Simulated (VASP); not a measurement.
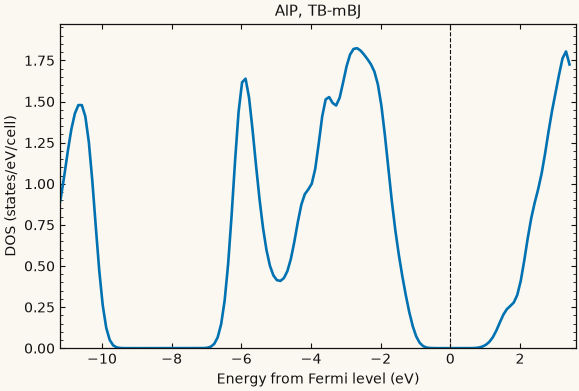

Density of states. Energies are counted from the Fermi level, put mid-gap where there is a gap. The DOS curve is built from the levels of the k mesh with Gaussians 0.55 eV wide, which also blur the band edges; ripples of that width can come from the mesh.

System: zincblende AlP, space group F-43m (No. 216), 2 atoms in the primitive cell.

Space group F-43m (No. 216). a = 5.471 Å, b = 5.471 Å, c = 5.471 Å, α = 90.00°, β = 90.00°, γ = 90.00°
```json
{"atom": "Al", "site": "4a", "symmetry": "-43m", "x": "0.0000", "y": "0.0000", "z": "0.0000"}
{"atom": "P", "site": "4d", "symmetry": "-43m", "x": "0.2500", "y": "0.2500", "z": "0.7500"}
```

Level of theory: TB-mBJ, VASP PAW PBE potentials, release 64 (Al, P), no spin polarisation, no spin-orbit coupling, 8×8×8 k mesh, 520 eV cutoff; code VASP.

Is there a gap at the Fermi level, and how wide?

There is a gap; over the k points computed it is 2.42 eV (indirect; the smallest direct gap on the k mesh is 4.21 eV).

The PAW data sets were made with another functional. This is a model potential built to give gaps, with no total energy. The cell was derived from a database entry in an earlier step, so it needn't be the measured one.

The TB-mBJ band structure behind this (2 atoms in its input) took 52 s (wall time) on one MPI rank of Intel Xeon Platinum 8488C (Sapphire Rapids). Launch command: `mpirun -np 1 vasp_std > vasp.out`. The host was shared, so the time is rough.
